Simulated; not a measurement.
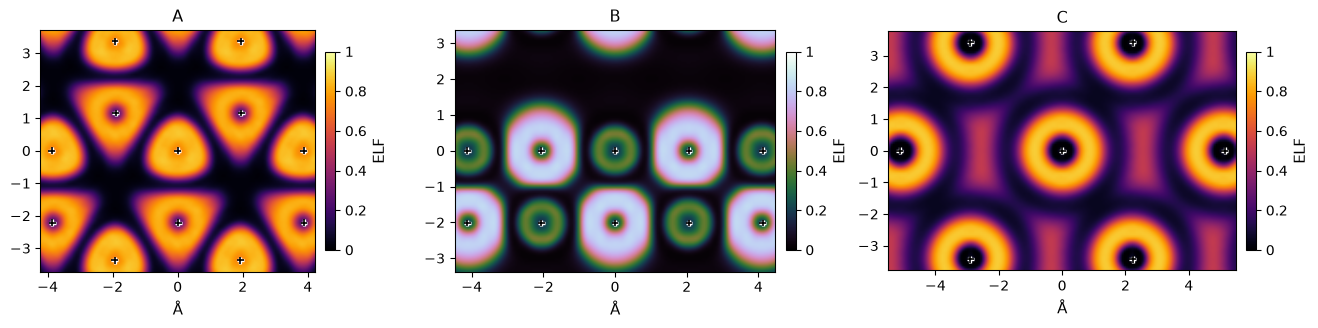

The electron localisation function of 3 systems, each on a plane through atoms (crosses mark nuclei in the plane).

All numbers below come from DFT PBE, scalar-relativistic, plane waves, PAW.

System 1: Ba, the (100) plane of the conventional cell. Space group C2/c; a structure from a database of computed crystals, not necessarily the ambient phase; changed on purpose from its base cell (strained and moved within a subgroup).

```xyz
4
Lattice="7.2398 0.0000 -0.0705 0.0000 5.1332 0.0000 -0.0705 0.0000 6.8577" Properties=species:S:1:pos:R:3 pbc="T T T"
Ba   -0.0176    1.4528    1.7144
Ba    3.6023    4.0194    1.6792
Ba   -0.0529    3.6804    5.1433
Ba    3.5670    1.1138    5.1081
```

System 2: MgO, the (110) plane of the conventional cell. Space group P6₃/mmc; a structure from a database of computed crystals, not necessarily the ambient phase; changed on purpose from its base cell (strained, and its atoms moved where the space group lets them); computed pressure about 6 GPa in this cell.

```
Mg O
1.0
     3.49346    0.00000    0.00000
    -1.74673    3.02542    0.00000
     0.00000    0.00000    4.12385
Mg O
2 2
Direct
  0.66667 0.33333 0.75000
  0.33333 0.66667 0.25000
  0.66667 0.33333 0.25000
  0.33333 0.66667 0.75000
```

System 3: CaO, the (001) plane of the conventional cell. Space group P1; a structure from a database of computed crystals, not necessarily the ambient phase; changed on purpose from its base cell (all atoms moved at random, cell strained at random); not relaxed (largest force 0.4 eV/Å); computed pressure about 9 GPa in this cell.

```cif
data_structure
_symmetry_space_group_name_H-M 'P 1'
_symmetry_Int_Tables_number 1
_cell_length_a 3.8689
_cell_length_b 3.8810
_cell_length_c 4.6799
_cell_angle_alpha 90.085
_cell_angle_beta 90.589
_cell_angle_gamma 119.757
_cell_volume 61.00
loop_
_atom_site_label
_atom_site_type_symbol
_atom_site_fract_x
_atom_site_fract_y
_atom_site_fract_z
_atom_site_occupancy
Ca1 Ca 0.33490 0.66652 0.75256 1
Ca2 Ca 0.65667 0.32295 0.25131 1
O1 O 0.33425 0.66767 0.24542 1
O2 O 0.67418 0.34286 0.75071 1
```

Question: Match each panel to its system.

Answer: Panel A is system 3, CaO: the plane holds Ca and O. Ca–O (2.21 Å): the ELF peaks at about 0.80 in the valence shell of O, 0.6 Å from its nucleus, and drops to about 0.10 between the two atoms; a closed-shell, largely ionic contact. Panel B is system 2, MgO: the plane holds Mg and O. Mg–O (2.02 Å): the ELF peaks at about 0.85 in the valence shell of O, 0.7 Å from its nucleus, and is about 0.35 at the midpoint; a largely ionic contact. Panel C is system 1, Ba: the plane holds Ba. Ba–Ba (4.09 Å): the ELF is about 0.05 at the midpoint; no shared electron pair shows on this line.

Cost: 3 timed runs behind this (PBE single point; inputs of 2 to 4 atoms) took 6.1 to 76 s of wall time each, on one thread (processor not recorded). Launch command: `dft run input.yaml --threads 1 --pin off --max-ram 1331MiB --backend cpu --events-out ev --progress --plain --runs-dir out`. The program was a development build.
